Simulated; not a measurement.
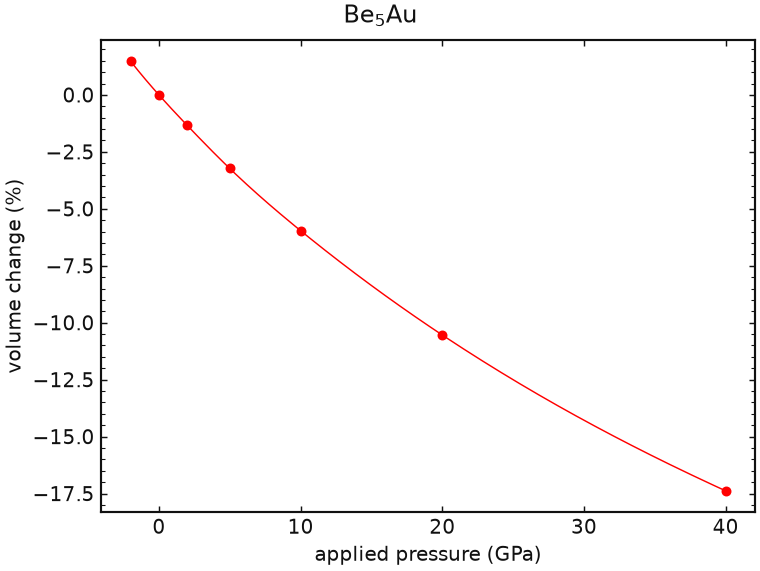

The figure shows the volume change against applied pressure for Be₅Au, space group F-43m (No. 216).

The given structure:
```cif
data_structure
_symmetry_space_group_name_H-M 'P 1'
_symmetry_Int_Tables_number 1
_cell_length_a 4.3117
_cell_length_b 4.3117
_cell_length_c 4.3117
_cell_angle_alpha 60.000
_cell_angle_beta 60.000
_cell_angle_gamma 60.000
_cell_volume 56.68
loop_
_atom_site_label
_atom_site_type_symbol
_atom_site_fract_x
_atom_site_fract_y
_atom_site_fract_z
_atom_site_occupancy
Be1 Be 0.37530 0.87420 0.37530 1
Be2 Be 0.37530 0.37530 0.87420 1
Be3 Be 0.37530 0.37530 0.37530 1
Be4 Be 0.87420 0.37530 0.37530 1
Be5 Be 0.75000 0.75000 0.75000 1
Au1 Au 0.00000 0.00000 0.00000 1
```

Method: volume, enthalpy and cell of a crystal along a series of hydrostatic pressures at zero temperature, keeping its symmetry; changes are against the given cell; the k mesh follows the cell and the gap; plane waves with PAW datasets, Γ-centred k mesh; energies extrapolated to zero smearing. Level: r2SCAN, no spin polarisation.

```tsv
setting	value
wave cutoff	500 eV
occupations	Gaussian
k mesh at zero pressure	10×10×10
smearing width at zero pressure	0.1 eV
```

From this curve and the settings, what does the calculation give for the change of a and enthalpy change at the same points?

The change of a falls from 0.49 % at applied pressure −2 GPa to −6.16 % at 40 GPa. The enthalpy change rises from −0.12 eV/atom at applied pressure −2 GPa to 2.12 eV/atom at 40 GPa.

```json
{"applied pressure (GPa)": "-2", "change of a (%)": "0.49", "enthalpy change (eV/atom)": "-0.12"}
{"applied pressure (GPa)": "0", "change of a (%)": "0.00", "enthalpy change (eV/atom)": "0.00"}
{"applied pressure (GPa)": "2", "change of a (%)": "-0.45", "enthalpy change (eV/atom)": "0.12"}
{"applied pressure (GPa)": "5", "change of a (%)": "-1.09", "enthalpy change (eV/atom)": "0.29"}
{"applied pressure (GPa)": "10", "change of a (%)": "-2.03", "enthalpy change (eV/atom)": "0.57"}
{"applied pressure (GPa)": "20", "change of a (%)": "-3.65", "enthalpy change (eV/atom)": "1.11"}
{"applied pressure (GPa)": "40", "change of a (%)": "-6.16", "enthalpy change (eV/atom)": "2.12"}
```

Cost: 7 timed runs behind this (inputs of 6 atoms) took 28 to 65 s of wall time each (median 46 s), on one thread of Arm Neoverse V1. For example: r2SCAN cell relaxation, 63 s. Launch command: `dft run input.yaml --threads 1 --pin off --max-ram 2560MiB --backend cpu --events-out ev --progress --plain --runs-dir out`. The hosts were shared, so the times are rough. The program was a development build.
